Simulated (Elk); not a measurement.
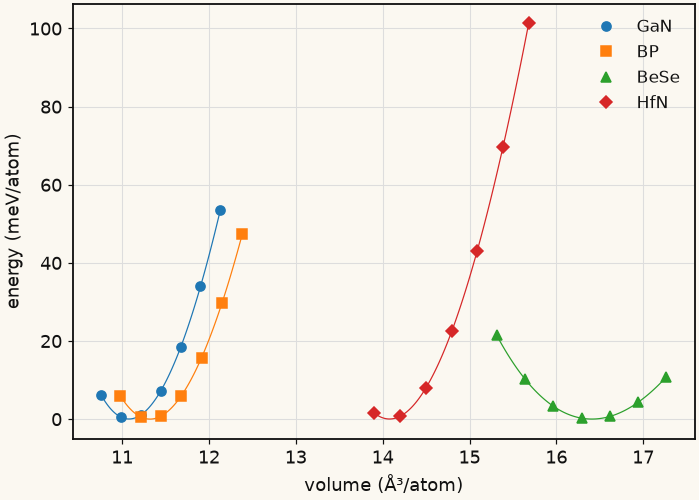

Caption: Energy against volume, with one curve for each compound, for BP, BeSe, GaN and HfN (all in space group F-43m (No. 216)).

Settings that differ: GaN: k mesh 10×10×10; BP: k mesh 10×10×10; BeSe: k mesh 9×9×9; HfN: k mesh 9×9×9.

The fitted equilibrium volumes, smallest first, are GaN 11.078, BP 11.321, HfN 14.079, BeSe 16.409 Å³/atom. The fitted bulk moduli, smallest first, are BeSe 83.9, BP 175.8, GaN 201.7, HfN 215.6 GPa.

How it was computed, with Elk 11.2.3 (patched build): all-electron LAPW DFT, no spin polarisation; energies at scaled volumes of the given cell, shape and fractions fixed, counted from the fit's minimum, third-order Birch-Murnaghan fit. Level: LDA.

- occupations: Fermi–Dirac
- smearing width: 0.05 eV
- potentials: APW+lo converged

One of the inputs:
```
tasks
  0

xctype
  3

rgkmax
  10.0

gmaxvr
  20.0

lmaxapw
  10

lmaxo
  8

nrmtscf
  1.5

nxlo
  2

lorbcnd
  .true.

nempty
  8

epspot
  1e-06

epsengy
  1e-05

maxscl
  120

stype
  3

swidth
  0.001837466

tforce
  .true.

sppath
  './'

avec
  0.00000000000 4.79045572593 4.79045572593
  4.79045572593 0.00000000000 4.79045572593
  4.79045572593 4.79045572593 0.00000000000

atoms
  2
  'Se.in'
  1
  0.7500000000 0.7500000000 0.7500000000   0.000 0.000 0.000
  'Be.in'
  1
  0.0000000000 0.0000000000 0.0000000000   0.000 0.000 0.000

ngridk
  9 9 9
```

Launched with:
```bash
OMP_NUM_THREADS=2 elk
```

Timing: 4 timed runs behind this (LDA equation of state; inputs of 2 atoms) took 16 to 29 min of wall time each, on 2 threads of various Arm Neoverse and Intel Xeon processors. The hosts were shared with other jobs.
